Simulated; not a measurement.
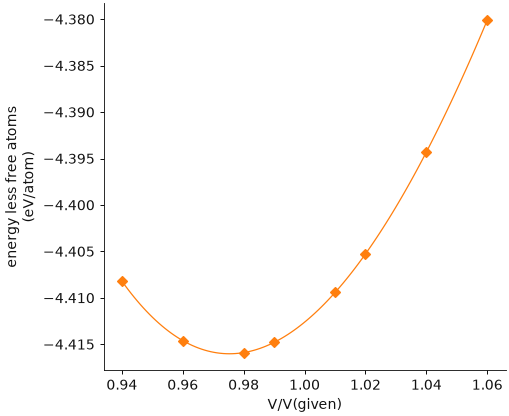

The picture above shows the energy less free atoms against V/V(given).

How it was computed, with an electronic-structure code: periodic Kohn-Sham DFT of a crystal at fixed atoms, scaled to the stated factor times the given cell; pressure positive in compression, energy less spherical unpolarised free atoms. Level: PBEsol.

### For which of these solids was it computed?
A. P, P4/mmm (No. 123), 79.9 Å³/atom
B. ScAg, Pm-3m (No. 221), 19.9 Å³/atom
C. Ta, Im-3m (No. 229), 18.0 Å³/atom

B, ScAg: energy less free atoms from −4.4159 eV/atom to −4.3801 eV/atom, V0 19.37 Å³/atom, B0 92.1 GPa. The others give: Ta, energy less free atoms from −10.4814 eV/atom to −10.4172 eV/atom, V0 17.67 Å³/atom, B0 208 GPa; P, energy less free atoms from −1.3121 eV/atom to −1.0850 eV/atom.

For P, limits of the calculation: the volumes run don't bracket the minimum of the energy, so any equilibrium value is extrapolated; the atomic fractions, and in a volume scan the shape, are frozen while scaling, which makes layered, chain and framework solids too stiff.

For Ta, limits of the calculation: no spin-orbit coupling on heavy atoms.

Cost: 21 timed runs behind this took 4.3 to 21 s of wall time each (median 14 s), on one thread of Arm Neoverse V1 or Intel Xeon Platinum 8488C (Sapphire Rapids). Launch command: `dft run input.yaml --threads 1 --pin off --max-ram 3072MiB --backend cpu --events-out ev --progress --plain --runs-dir out`. The hosts were shared, and the program was a development build.
